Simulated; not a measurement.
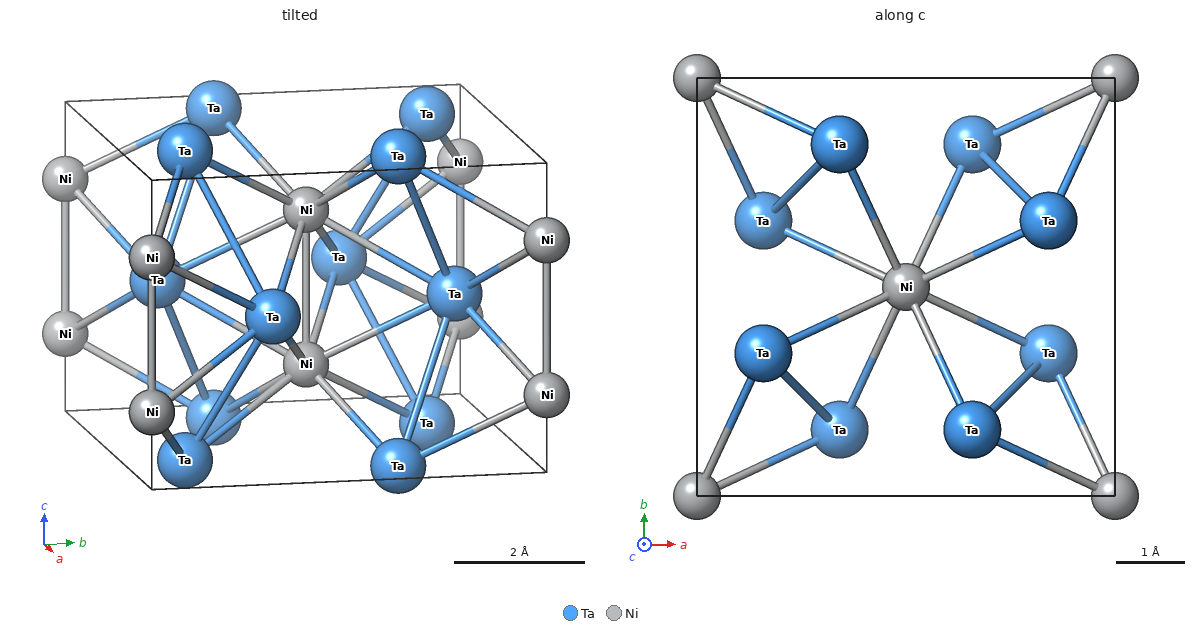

Drawn in the ball-and-stick manner and seen slightly off an axis and along the c axis. The edges of the conventional unit cell are marked. Cell: a = 6.23 Å, b = 6.23 Å, c = 4.87 Å, α = 90.00°, β = 90.00°, γ = 90.00°.

The cell started as a structure as deposited in the Crystallography Open Database. Earlier steps of the study may have refined or changed the cell and positions. It went into a calculation with the program.

Give a description of the structure.

Answer. It has the composition Ta2Ni. The structure has I4/mcm (No. 140) symmetry and a body-centred tetragonal lattice. It has 12 atoms to the cell (8 Ta, 4 Ni). The neighbours of Ta are four Ni and three Ta (about 2.6 Å to Ni, 2.8 to 2.9 Å to Ta). Each Ni has eight Ta and two Ni (about 2.6 Å to Ta, 2.4 Å to Ni). Not all metal-metal contacts are counted. The bonds build a three-dimensional framework.

Results below were computed with DFT PBE, scalar-relativistic, plane waves, PAW; the settings were a cutoff energy of 420 eV, k-points about 0.16 Å⁻¹ apart, Gaussian smearing of 0.1 eV, no spin polarisation (a spin-restricted run, not always the ground state).

Classify it as metallic or gapped, with the value.

Answer. A metal: bands cross the Fermi level.

Predict the Bader charges.

Answer. Ta +0.57 e; Ni -1.14 e.

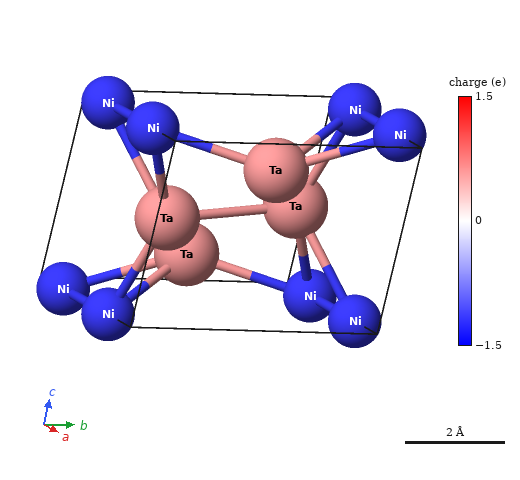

The atoms coloured by those charges. The run's cell of 6 atoms is drawn in a reduced setting, so axes and origin can differ from the first picture.

Does the calculation find this structure at rest?

Answer. Yes. All forces vanish to within 0.01 eV/Å. The pressure is 0.0 GPa, close to zero.

Run time: the PBE single point behind this (6 atoms in its input) took 2.2 min of wall time on one thread of Intel Xeon Platinum 8488C (Sapphire Rapids), with a peak memory of 0.89 GiB. Launch command: `dft run input.yaml --threads 1 --pin off --max-ram 2560MiB --backend cpu --events-out ev --progress --plain --runs-dir out`. The host was shared, and the program was a development build.
